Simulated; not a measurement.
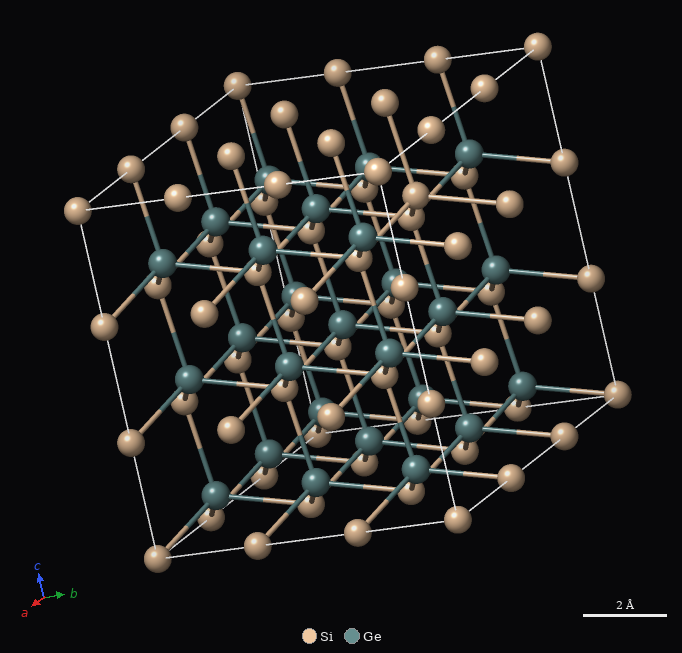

The crystal in a ball-and-stick representation, seen slightly off an axis. Lines trace the edges of the simulation cell.

The composition is Si14Ge13.

> How many neighbours does Ge have, and of what kind?

Four Si in a tetrahedral arrangement at about 2.4 Å.

> Does the bonding give isolated units, chains, sheets or a framework?

The bonds build a three-dimensional framework.

The initial geometry was a structure listed in the Materials Project, repeated into a supercell with a point defect put in. The atoms were relaxed in a fixed cell with the program, DFT PBE, scalar-relativistic, plane waves, PAW.

Time and hardware: the PBE relaxation behind this (54 atoms in its input) took 37 s on 4 threads of Arm Neoverse V1, with a peak memory of 1.4 GiB. The host was shared, and the program was a development build.
